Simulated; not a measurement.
Read the following structure.

```xyz
10
Lattice="4.3277 0.0000 0.0000 0.0000 4.3277 0.0000 0.0000 0.0000 10.6272" Properties=species:S:1:pos:R:3 pbc="T T T"
Ca    0.0000    0.0000    0.0000
Ga    2.1639    0.0000    2.6568
Ga    0.0000    2.1639    2.6568
Ga    0.0000    0.0000    4.0886
Ga    2.1639    2.1639    1.2250
Ca    2.1639    2.1639    5.3136
Ga    0.0000    2.1639    7.9704
Ga    2.1639    0.0000    7.9704
Ga    2.1639    2.1639    9.4022
Ga    0.0000    0.0000    6.5386
```

Q: Characterise the structure given above.

A: The solid is CaGa₄. Space group: I4/mmm (No. 139). Lattice: body-centred tetragonal. In the cell are 2 Ca, 8 Ga, which makes 2 formula units. Ca bonds to 16 Ga at 3.30 to 3.43 Å. Ga takes two kinds of site: 4d with four Ca and four Ga (3.43 Å to Ca, 2.59 Å to Ga); 4e with five Ga and four Ca (2.45 to 2.59 Å to Ga, 3.30 Å to Ca). The bonds build a three-dimensional framework.

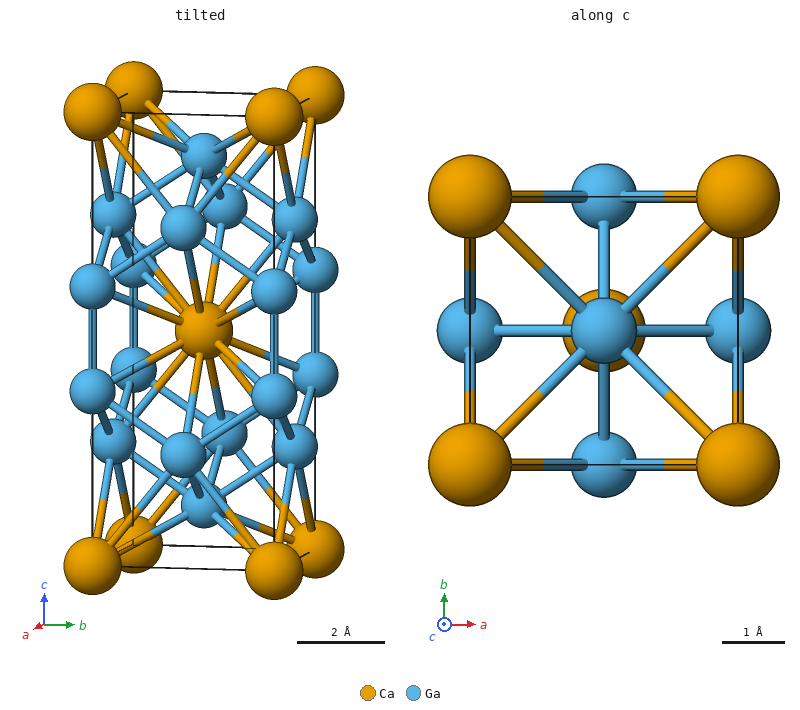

Ball-and-stick model, viewed slightly off an axis and along the c axis. Atoms at the boundary of the conventional unit cell (the box) are drawn once for each face, edge or corner they touch. Colours: calcium orange, gallium blue.

The structure was taken from a structure listed in the Materials Project. Earlier steps of the study may have refined or changed the cell and positions. The program was used for an electronic-structure calculation on it.

Cost: the PBEsol single point behind this (5 atoms in its input) took 6 s on one thread (processor not recorded). Launch command: `dft run input.yaml --threads 1 --pin off --max-ram 1331MiB --backend cpu --events-out ev --progress --plain --runs-dir out`. The program was a development build.
